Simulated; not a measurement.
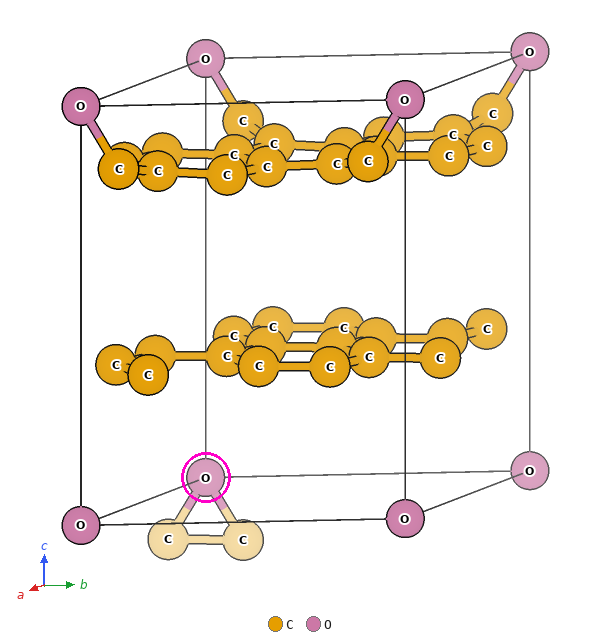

A ball-and-stick rendering, viewed slightly off an axis. The outline marks the simulation cell. The neighbours of the ringed atom that lie outside the box are added in fainter colours.

The bonds drawn are C–C up to 1.76 Å, C–O up to 1.65 Å (cut-off distances).

The composition is C28O.

Question: How do the bonded atoms link up through the crystal?

Answer: The contacts within bonding distance build C14O and C layers parallel to (001).

Question: Look at the ringed atom: what is it and what does it bond to?

Answer: It is the only oxygen atom in the cell, bonded to two C in a bent arrangement.

It derives from a structure listed in the Materials Project, repeated into a supercell with a point defect put in. Later steps of the study changed the cell or its atoms. The atoms were relaxed in a fixed cell with DFT PBE, scalar-relativistic, plane waves, PAW.

Run time: a run of the PBE relaxation behind this (29 atoms in its input) took 4.3 min on 4 threads of Intel Xeon Platinum 8488C (Sapphire Rapids), with a peak memory of 1.4 GiB. The host was shared, so the time is rough. The program was a development build.
